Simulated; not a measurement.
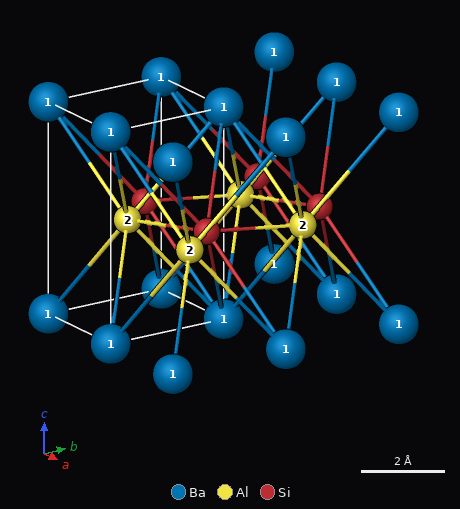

The starting point is a symmetric starting cell of BaAlSi. Style: ball-and-stick. Shown: the cell of the calculation, repeated 2 × 2 × 1 with one cell outlined, slightly off an axis.

Method: DFT PBEsol, scalar-relativistic, plane waves, PAW. (plane-wave cutoff 420 eV; k-point mesh 9 × 9 × 8; occupations gaussian; smearing width 0.1 eV; no spin polarisation)

Now this is done to it. The cell is strained by +6.6 % along c and +3.6 % across it (volume +14.5 %) and atoms are displaced by up to 0.36 Å (root mean square over those that move 0.27 Å) relative to the cell: Al2 0.10 Å along −c, Ba1 0.27 Å along −c, Si3 0.36 Å along +c. No relaxation follows. The starting cell wasn't computed here and needn't be at equilibrium, so pressure and forces aren't due to the change alone.

**Predict the response.**

Some distances before and after: Ba–Si 3.607 → 3.360 to 4.280 Å, Al–Ba 3.607 → 3.673 to 3.921 Å, Al–Si 2.487 → 2.618 Å. The space group (tolerance 0.01 Å) goes from P-6m2 (No. 187) to P3m1 (No. 156). The pressure is −5.0 GPa (not all of it need come from the change, since the unchanged cell can be under pressure at this level too). The principal stresses (compression positive) are −4.5 GPa along c and −5.3 GPa across it. The largest force is 0.57 eV/Å, on Ba1, along +c. The forces mostly point back along the displacements (cosine −0.92).

The changed structure in the same view:

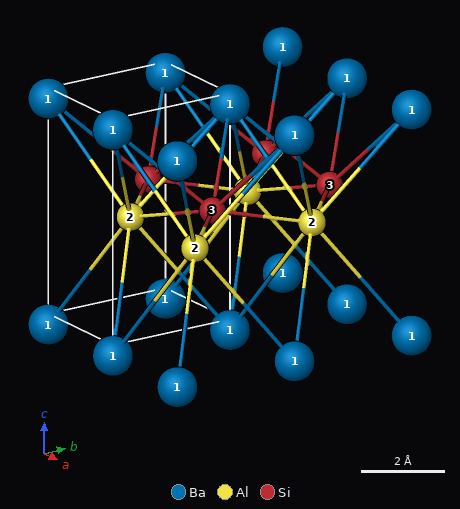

The PBEsol single point behind this (3 atoms in its input) took 7.3 s (wall time) on one thread (processor not recorded). The program was a development build.
